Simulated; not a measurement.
A series of calculations on In$_{16}$Se$_{15}$Br

### Relaxation

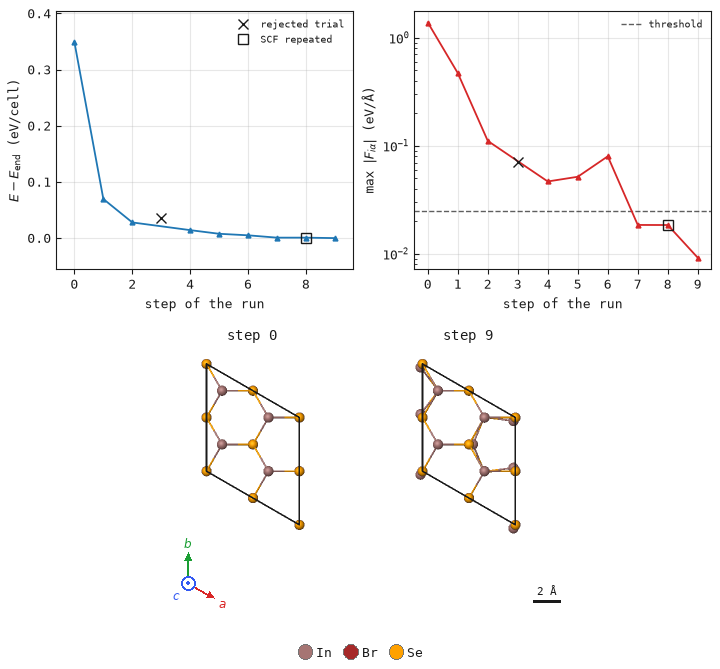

First and last geometry of a relaxation of a defect cell of composition In16Se15Br, with the history of the run. The picture is a ball-and-stick view of the cell of the calculation (origin shifted), seen along the c axis.

Case: Br on a Se site (f), charge +0, atoms relaxed at the host's cell.

Method: DFT PBE+D3(BJ), scalar-relativistic, plane waves, PAW. Set-up: plane-wave cutoff 420 eV; k-point mesh 3 × 3 × 2; occupations gaussian; smearing width 0.02 eV; mesh shifted by (0, 0, 0.5); collinear spin; atoms relaxed in a fixed cell; force threshold 0.025 eV/Å; at most 45 steps.

### Did the run converge, and what did it change?

It converged. The largest moves, 0.31 Å, are those of In atoms. By element the largest moves are In 0.31 Å, Br 0.17 Å, Se 0.10 Å. The cell stays as it was. Among the contacts that change: Br–In 2.660 → 2.885 Å, In–In 2.794 → 2.778 Å, In–Se 2.660 → 2.650 Å, In–In 2.794 → 2.799 Å. Among the angles between lasting bonds that change: In–Se–In 98.6° → 83.1°, In–In–Br 118.9° → 108.6°, In–In–Se 118.9° → 125.4°. After 7 accepted moves (9 points after the start) the energy has fallen by 0.349 eV per cell of the calculation. Largest force component: 1.4 eV/Å at the start, 0.0092 eV/Å at the end. The line search rejected the trial step at point 3 of the run, counted from 0. 1 step only repeated the SCF at the same geometry. Cost: 9.7 min on 4 threads of Intel(R) Xeon(R) 6975P-C (Granite Rapids) (shared host), peak memory 5.2 GiB.

Limits of the set-up: the periodic images lie only 8.1 Å apart, so the values are limited by the cell's size.

### Relaxation

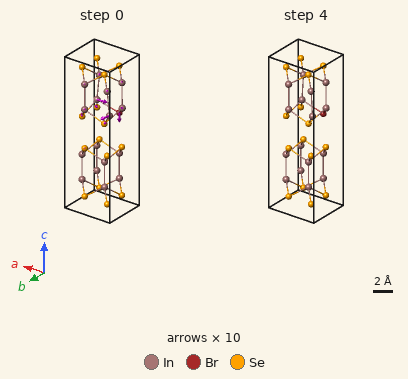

The structure of a defect cell of composition In$_{16}$Se$_{15}$Br (cell charge +1) before (left) and after (right) a relaxation, at one scale. The purple arrows give the displacements, 10 times their true length.

Style: ball-and-stick. Shown: the cell of the calculation, from a free direction.

Case: Br on a Se site (f), charge +1, atoms relaxed at the host's cell.

Computed with DFT PBE+D3(BJ), scalar-relativistic, plane waves, PAW. Settings: plane-wave cutoff 420 eV; k-point mesh 3 × 3 × 2; occupations gaussian; smearing width 0.02 eV; mesh shifted by (0, 0, 0.5); no spin polarisation; atoms relaxed in a fixed cell; force threshold 0.025 eV/Å; at most 45 steps.

Summarise the run.

Answer. The largest moves, 0.13 Å, are those of In atoms. Largest moves by element: In 0.13 Å, Br 0.11 Å, Se 0.04 Å. The cell doesn't change. Some distances before and after: Br–In 2.885 → 2.811 Å, In–In 2.778 → 2.810 Å, In–Se 2.657 → 2.639 Å, In–Se 2.661 → 2.675 Å. Bond angles that change, for instance: In–Se–In 83.1° → 89.5°, In–In–Br 108.6° → 113.8°, In–Br–In 104.0° → 100.7°. Over 4 geometry steps the energy falls by 0.117 eV per cell of the calculation. The largest force component goes from 0.53 to 0.019 eV/Å. Cost: 2.4 min on 4 threads of Intel(R) Xeon(R) 6975P-C (Granite Rapids), with other jobs on the host, peak memory 4.6 GiB.

Limits of the set-up: the periodic images lie only 8.1 Å apart, so the values are limited by the cell's size; the cell is charged, on a uniform background, and energies carry no finite-size correction.

### Defect

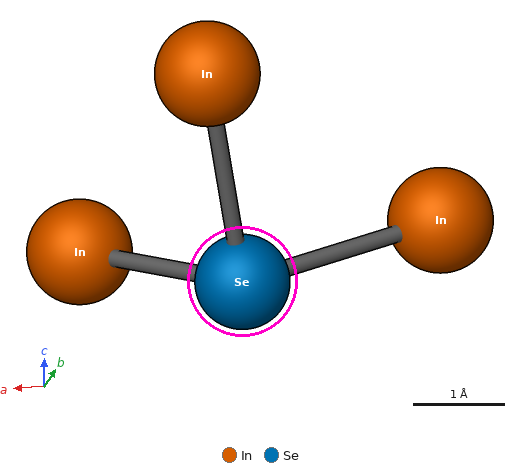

Perfect InSe. The picture is a ball-and-stick view of the atoms within 3.3 Å of one point, seen from a free direction.

The calculation used DFT PBE+D3(BJ), scalar-relativistic, plane waves, PAW. (plane-wave cutoff 420 eV; k-point mesh 3 × 3 × 2; occupations gaussian; smearing width 0.02 eV; mesh shifted by (0, 0, 0.5); no spin polarisation) The cell is small and the k-mesh coarse, so the numbers are rough. A uniform background neutralises the charged cell. The axes drawn are those of the host's conventional cell.

A selenium atom is replaced by bromine at the ringed place, in charge state −1. The supercell has 32 sites, and the atoms are relaxed at the host's cell.

Predict the relaxed surroundings of the defect.

Answer. In the host the Se atom has 3 In at 2.66 Å; the Br atom ends with 3 In at 3.01 Å. Of the host's atoms, an indium atom moves furthest from its site, by 0.50 Å. The Br atom itself moves about 0.32 Å from where it was put, the exact value depending on how a shift of the host is counted.

The relaxed defect, seen from the same direction:

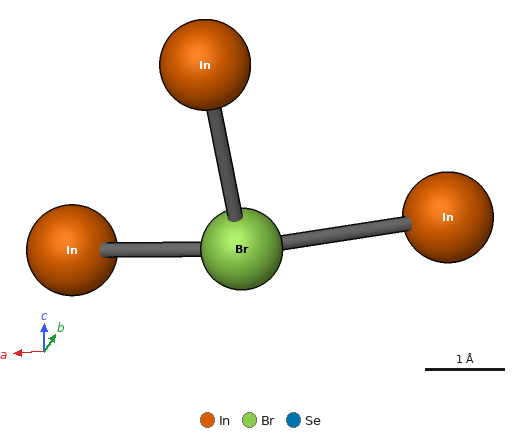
